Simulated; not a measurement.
## Electronic structure of Al2Cu in real space

Input file:

```
crystal:
  lattice:
    - [-2.0246315513, 2.0246315513, 2.8630136555]
    - [2.0246315513, -2.0246315513, 2.8630136555]
    - [2.0246315513, 2.0246315513, -2.8630136555]
  atoms:
    - { symbol: Al, position: [0.75, 0.25, 0.5] }
    - { symbol: Al, position: [0.25, 0.75, 0.5] }
    - { symbol: Cu, position: [0.5, 0.5, 0.0] }
basis:
  ecutwfc: 420
kpoints:
  mp_grid: { grid: [18, 18, 18] }
hamiltonian:
  xc: pbesol
scf:
  occupations: { method: gaussian, width: 0.15 }
output:
  forces: true
  stress: true
  eigenvalues: true
  write_density: true
  write_potential: true
  elf: true
  volumetric_format: npy
```

Run with:

```sh
dft run input.yaml --threads 1 --pin off --max-ram 2560MiB --backend cpu --events-out ev --progress --plain --runs-dir out
```

Below, planes, directions and counts refer to the conventional cell (a = 5.73 Å, b = 5.73 Å, c = 5.73 Å, α = 90.00°, β = 90.00°, γ = 90.00°).

Space group Fm-3m (the run itself found I4/mmm); a cell that goes back to a database of computed crystals (as listed there, or changed since), not necessarily the ambient phase; computed without spin polarisation.

Computed with an electronic-structure code, DFT PBEsol, scalar-relativistic, plane waves, PAW.

Core electrons are frozen (PAW), and the valence fields are smoothed inside the atomic spheres.

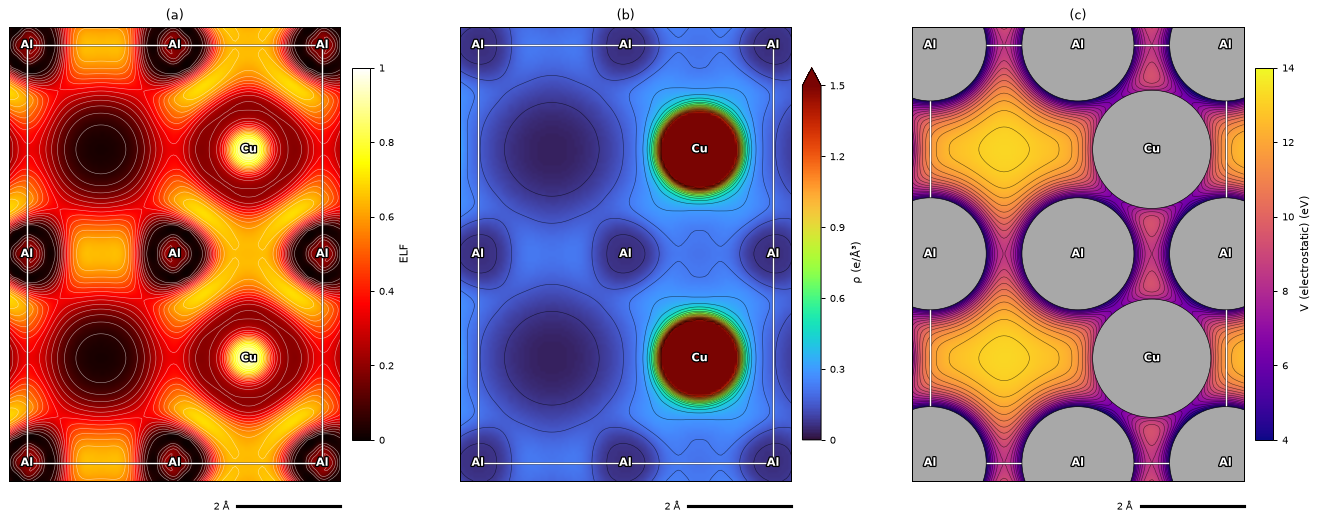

Figure 1. (a) electron localisation function; (b) valence pseudo-density; (c) electrostatic potential (local pseudopotential plus Hartree) felt by an electron on the (101) plane of the conventional cell. Grey discs cover the atomic cores in the potential map.

**Read the bonding off the picture.**

Atoms in the plane: Al and Cu. Al–Cu (2.48 Å): ρ is about 0.32 e/Å³ halfway; the ELF peaks at about 0.70 between the atoms. Between the atoms the lowest density in this plane is 0.03 e/Å³. The features right at Cu lie inside the PAW spheres, where the map follows smoothed inner orbitals and isn't to be read closely. Outside the cores the potential energy rises away from the atoms and is highest about 2.5 Å from the nearest atoms; its zero is arbitrary.

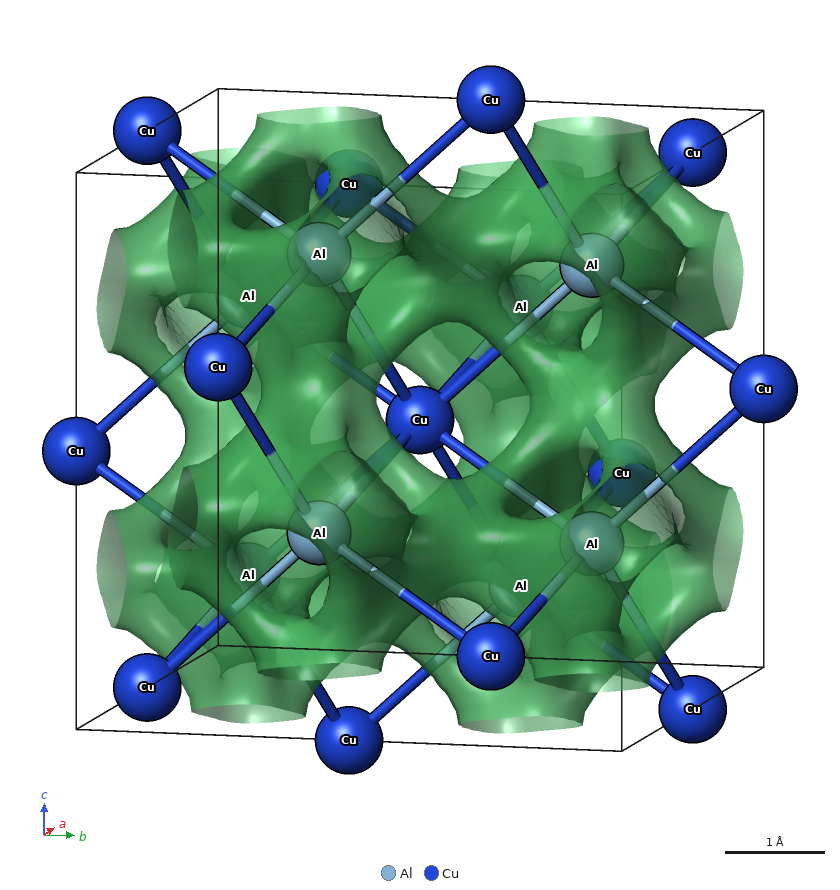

Figure 2. Isosurface of the electron localisation function at 0.55 (green), seen at an oblique angle. Only the valence region is drawn (cores and ρ < 0.01 e/Å³ removed). Sticks mark near contacts.

**Describe the localisation domains.**

At this value the surface marks out one network that runs through the whole crystal, counted in one cell of 12 atoms. Regions shared between cells count once.

**Does the calculation give a band gap?**

It is gapless in this calculation (a metal or semimetal).

Timing: the PBEsol single point behind this (3 atoms in its input) needed 8 s (wall time) on one thread of AMD EPYC 9R45 (Zen 5), with a peak memory of 0.6 GiB. The host was shared, so the time is rough. The program was a development build.
